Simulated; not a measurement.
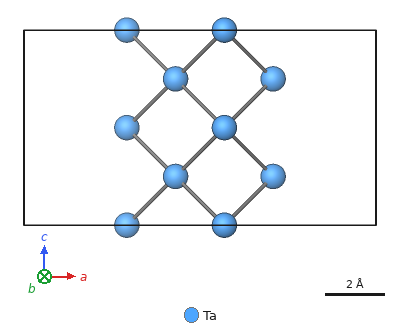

Starting structure of a wire of composition Ta. The picture is a ball-and-stick view of the 2 repeat of the cell, with the vacuum cut short, seen along the b axis.

Case: wire along [0 0 1], 6 atoms a period.

All numbers below come from DFT PBE, scalar-relativistic, plane waves, PAW.

Input file:
```yaml
crystal:
  lattice:
    - [14.0, 0.0, 0.0]
    - [0.0, 14.3, 0.0]
    - [0.0, 0.0, 3.3187896401]
  atoms:
    - { symbol: Ta, position: [0.3222076979, 0.5580207979, 0.0] }
    - { symbol: Ta, position: [0.5592641007, 0.3259376063, 0.0] }
    - { symbol: Ta, position: [0.5592641007, 0.5580207979, 0.0] }
    - { symbol: Ta, position: [0.4407358993, 0.4419792021, 0.5] }
    - { symbol: Ta, position: [0.4407358993, 0.6740623937, 0.5] }
    - { symbol: Ta, position: [0.6777923021, 0.4419792021, 0.5] }
basis:
  ecutwfc: 420
kpoints:
  mp_grid: { grid: [1, 1, 16] }
hamiltonian:
  xc: pbe
scf:
  occupations: { method: gaussian, width: 0.05 }
output:
  forces: true
  stress: true
  eigenvalues: true
  populations: true
  write_density: true
  write_potential: true
  elf: true
  volumetric_format: npy
relax:
  adjacent_minimum: "off"
  f_tol: 0.02
  max_steps: 45
  cell: { fix: [a, b, alpha, beta, gamma], stress_tol: 0.03 }
```

Launched with:
```bash
dft run input.yaml --threads 4 --pin off --max-ram 11264MiB --backend cpu --events-out ev --progress --plain --runs-dir out
```

**Predict the outcome.**

The largest moves relative to the centre of the atoms, 0.14 Å, are those of Ta1, Ta2, Ta5 and Ta6. Along the periodic axis the drawn cell goes c 6.638 → 6.154 Å (−7.3 %). Some distances before and after: Ta1–Ta5 2.874 → 2.615 Å, Ta1–Ta1 3.319 → 3.077 Å, Ta1–Ta3 3.319 → 3.170 Å, Ta1–Ta4 2.874 → 2.748 Å. Bond angles that change, for instance: Ta1–Ta4–Ta2 180.0° → 176.1°, Ta1–Ta4–Ta3 109.5° → 106.4°, Ta4–Ta2–Ta4 70.5° → 68.1°. The energy falls by 1.858 eV per cell of the calculation in 5 accepted moves (7 points after the start). Largest force component: 2.7 eV/Å at the start, 0.0055 eV/Å at the end. The line search rejected the trial step at point 3 of the run, counted from 0. The SCF was repeated once at an unchanged geometry on a basis and grid sized afresh for the cell, which shifted the energy by 1.6 meV per cell of the calculation at most. Cost: 60 s on 4 threads of Arm Neoverse V1, on a shared host, peak memory 1.1 GiB.

The end point in the same view:

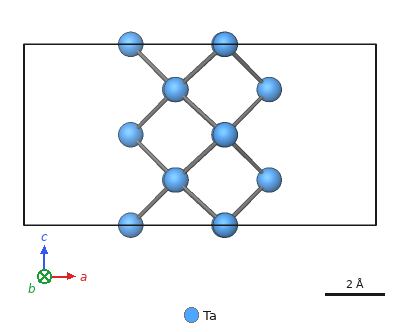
